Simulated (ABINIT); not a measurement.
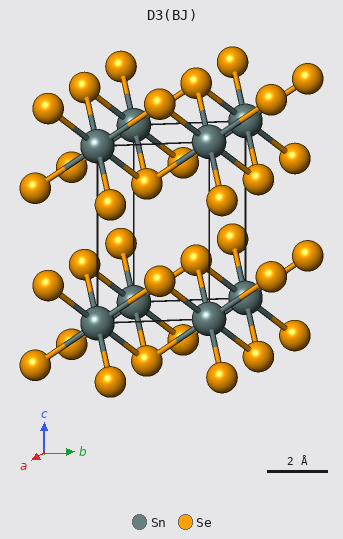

Crystalline SnSe2 (set up in P-3m1), relaxed (cell and atoms) with several dispersion corrections. The picture shows the result with D3(BJ). The picture is a ball-and-stick view of the cell of the calculation, seen slightly off an axis.

Computed with ABINIT 10.8.3: PBE, JTH PAW PBE v2.0. Settings: plane-wave cutoff 598.7 eV; k-point mesh 5 × 5 × 3; occupations fermi-dirac; smearing width 0.05 eV; optimiser BFGS; force threshold 0.05 eV/Å; no spin polarisation.

| dispersion correction | volume (Å³/atom) | a (Å) | c (Å) |
| --- | --- | --- | --- |
| D3(BJ) | 25.881 | 3.838 | 6.088 |
| D4 | 25.833 | 3.836 | 6.083 |
| none | ? | ? | ? |
| D3 | 26.739 | 3.857 | 6.228 |

**One row is withheld. What does the calculation give there?**

With none the volume is the largest of the series, above D3 (26.739). The calculation gives 30.103 Å³/atom (a = 3.879 Å, c = 6.930 Å). In order of volume: D4 < D3(BJ) < D3 < none; the spread is 16.5 %.

Whether another phase lies lower wasn't checked.

Limits of the set-up: without a dispersion correction the spacing of layers or molecules that only dispersion holds together is unreliable.

Wall time of the runs with 3 atoms in the input: PBE+D3 cell relaxation, 72 s; PBE+D4 cell relaxation, 3.6 min; PBE+D3(BJ) cell relaxation, 3.6 min; PBE cell relaxation, 4.9 min. They ran on one thread of Arm Neoverse V2. This isn't a like-for-like benchmark. The hosts were shared, so the times are rough.
